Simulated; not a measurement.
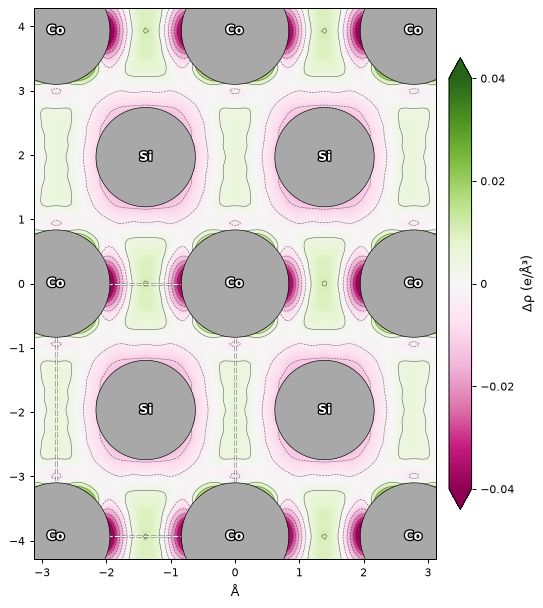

CoSi. Difference of the valence pseudo-densities of two functionals at the same geometry, on the (101̄) plane of the calculation cell: one of HSESOL and r2SCAN50 less the other.

Space group Pm-3m; a cell that goes back to a database of computed crystals (as listed there, or changed since), not necessarily the ambient phase; spin-polarised.

Both computed with an electronic-structure code (plane waves, PAW), on the same k-point mesh. Grey discs cover the atomic cores.

```cif
data_structure
_symmetry_space_group_name_H-M 'P 1'
_symmetry_Int_Tables_number 1
_cell_length_a 2.7813
_cell_length_b 2.7813
_cell_length_c 2.7813
_cell_angle_alpha 90.000
_cell_angle_beta 90.000
_cell_angle_gamma 90.000
_cell_volume 21.52
loop_
_atom_site_label
_atom_site_type_symbol
_atom_site_fract_x
_atom_site_fract_y
_atom_site_fract_z
_atom_site_occupancy
Co1 Co 0.00000 0.00000 0.00000 1
Si1 Si 0.50000 0.50000 0.50000 1
```

### Which was subtracted from which, and what does the map show?

It is r2SCAN50 less HSESOL. Against HSESOL, r2SCAN50 gives less density around Co (−0.006 e/Å³ on average at 1.0 Å from the nucleus) and less density around Si (−0.007 e/Å³ on average at 0.9 Å from the nucleus).

Wall time of the runs with 2 atoms in the input: r2SCAN50 single point, 17 s; HSEsol band structure, 42 s. They ran on one NVIDIA H100 GPU, with 2 threads of AMD EPYC 7R13 (Zen 3). The times give a sense of scale, and aren't a controlled comparison. The hosts were shared with other jobs. The program was a development build.
